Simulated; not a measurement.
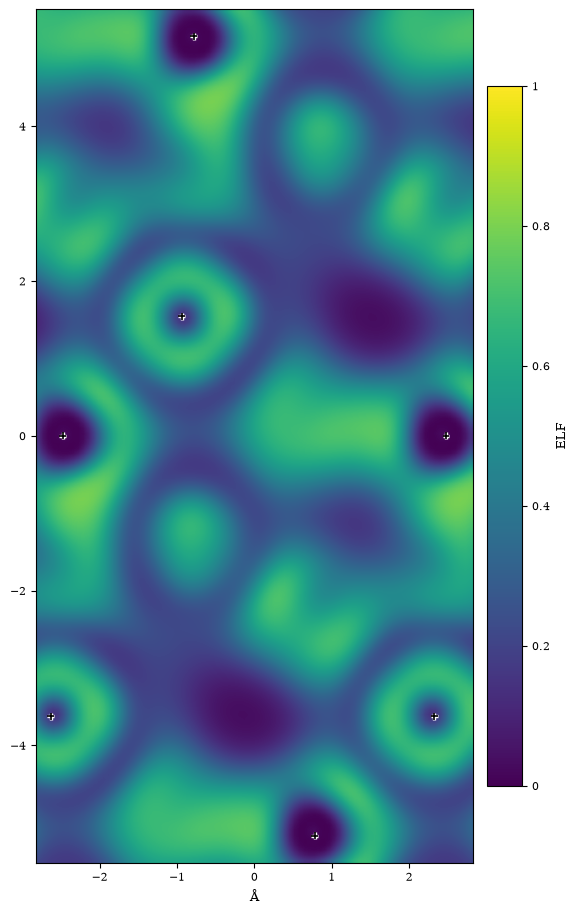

The electron localisation function on a plane through atoms (crosses mark nuclei in the plane).

Theory: DFT PBEsol, scalar-relativistic, plane waves, PAW.

Candidates:
A. InRh, a = 3.21 Å, b = 3.21 Å, c = 3.21 Å, α = 90.00°, β = 90.00°, γ = 90.00°. Space group Pm-3m; computed pressure about −3 GPa in this cell; computed without spin polarisation.
B. FeSi$_{2}$, a = 2.68 Å, b = 2.68 Å, c = 5.11 Å, α = 90.00°, β = 90.00°, γ = 90.00°. Space group P4/mmm; computed without spin polarisation.
C. B$_{2}$Ru, a = 2.90 Å, b = 4.60 Å, c = 4.02 Å, α = 90.00°, β = 90.00°, γ = 90.00°. Space group Pmmn; changed on purpose from its base cell (uniaxial strain along a, b, c and atoms relaxed: +1.5 %); computed without spin polarisation.

**Which candidate gave the map?**

Candidate C: B$_{2}$Ru on the (111) plane of the conventional cell, which holds B and Ru. B–Ru (2.18 Å): the ELF peaks at about 0.70 in the valence shell of B, 0.7 Å from its nucleus, and is about 0.35 at the midpoint.

Cost: 3 timed runs behind this (inputs of 2 to 6 atoms) took 15 to 90 s of wall time each, on one thread of Arm Neoverse V2 or Intel Xeon at 2.5 GHz (Skylake/Cascade Lake). The hosts were shared, so the times are rough. The program was a development build.
